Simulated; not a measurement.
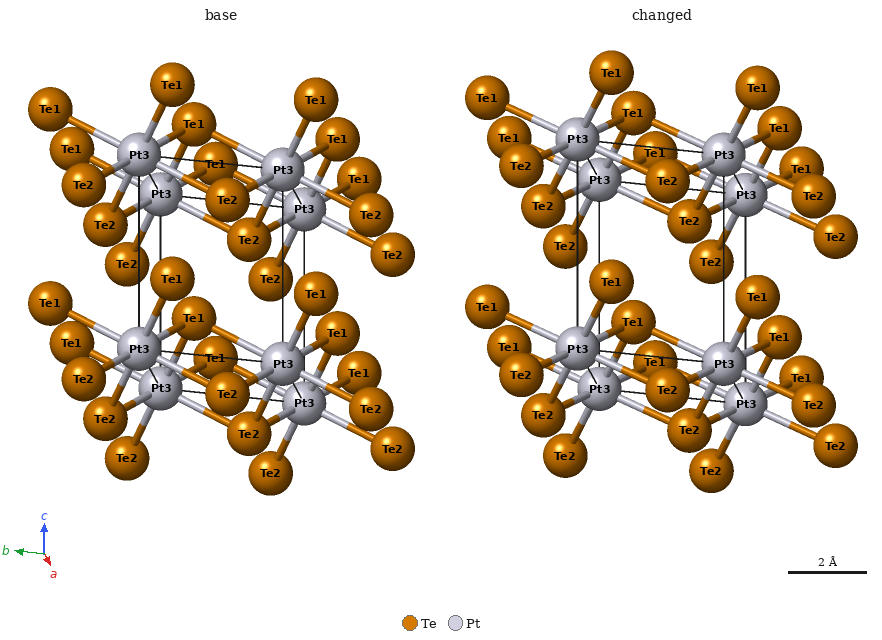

Left: a symmetric starting cell of Te₂Pt. Right: the same structure after one change, at the same scale. The picture is a ball-and-stick view of the cell of the calculation, seen from a free direction.

Computed with DFT PBE, scalar-relativistic, plane waves, PAW. (plane-wave cutoff 420 eV; k-point mesh 12 × 12 × 8; occupations gaussian; smearing width 0.1 eV; no spin polarisation)

Question: Which change leads from the left to the right?

Answer: The cell is strained by +7.7 % along c and +1.7 % across it (volume +11.5 %) and the Te atoms are displaced by 0.20 Å relative to the cell: Te1 0.20 Å along −c. No relaxation follows. The starting cell wasn't computed here and needn't be at equilibrium, so pressure and forces aren't due to the change alone.

Question: How do the computed properties respond?

Answer: Among the bonded contacts that change: Pt–Te 2.661 → 2.650 Å. The space group stays P-3m1 (No. 164). The pressure is 6.9 GPa (not all of it need come from the change, since the unchanged cell can be under pressure at this level too). The principal stresses (compression positive) are 7.5 GPa along c and 6.6 GPa across it. The largest forces, 1.8 eV/Å, act on Te1 and Te2; on Te1 it points along +c. The forces point straight back along the displacements (cosine −1.00).

The PBE single point behind this (3 atoms in its input) needed 4.3 s of wall time on one thread (processor not recorded). The program was a development build.
